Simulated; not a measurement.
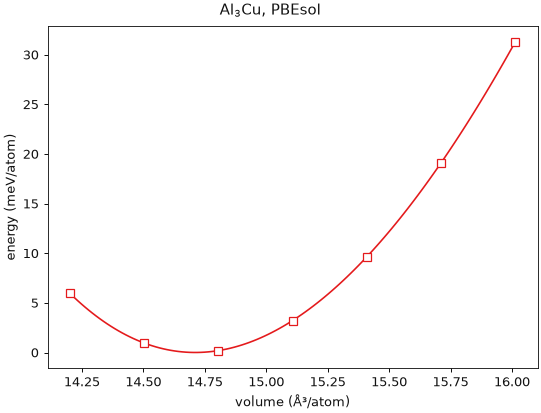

The picture above shows the energy against volume for Al₃Cu, space group Pm-3m (No. 221).

Starting cell:
```
CELL_PARAMETERS angstrom
3.92415 0.00000 0.00000
0.00000 3.92415 0.00000
0.00000 0.00000 3.92415
ATOMIC_POSITIONS crystal
Cu 0.00000 0.00000 0.00000
Al 0.50000 0.50000 0.00000
Al 0.50000 0.00000 0.50000
Al 0.00000 0.50000 0.50000
```

How it was computed, with an electronic-structure code: all-electron LAPW DFT, no spin polarisation; energies at scaled volumes of the given cell, shape and fractions fixed, counted from the fit's minimum, third-order Birch-Murnaghan fit. Level: PBEsol.

k mesh 7×7×7; occupations Fermi–Dirac; smearing width 0.05 eV; potentials all electron LAPW, scalar relativistic; program settings basis error eV/atom 0.001.

This calculation gives: equilibrium volume 14.71 Å³/atom and bulk modulus 101 GPa.

Now Cu is replaced by Sc on all its sites, which gives ScAl₃ in the same structure. What happens?

The equilibrium volume rises from 14.71 to 16.86 Å³/atom (+15 %) and the bulk modulus falls from 101 to 92 GPa (−8.9 %).

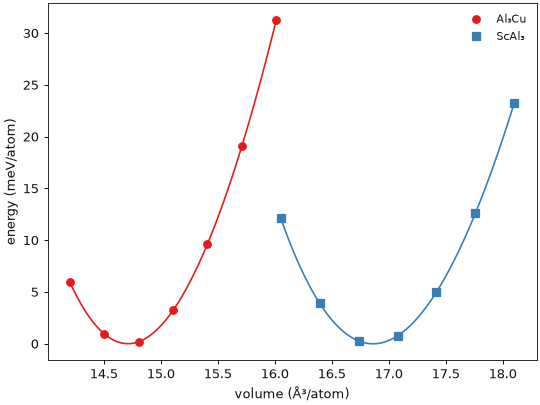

The two results together.

V0 and the bulk modulus come from third-order Birch–Murnaghan fits.

Of two timed runs behind this (PBEsol equation of state; inputs of 4 atoms), the shorter needed 36 s of wall time and the longer 37 s, on 2 threads of Arm Neoverse V2 or Intel Xeon Platinum 8375C (Ice Lake). The hosts were shared, so the times are rough. The program was a development build.
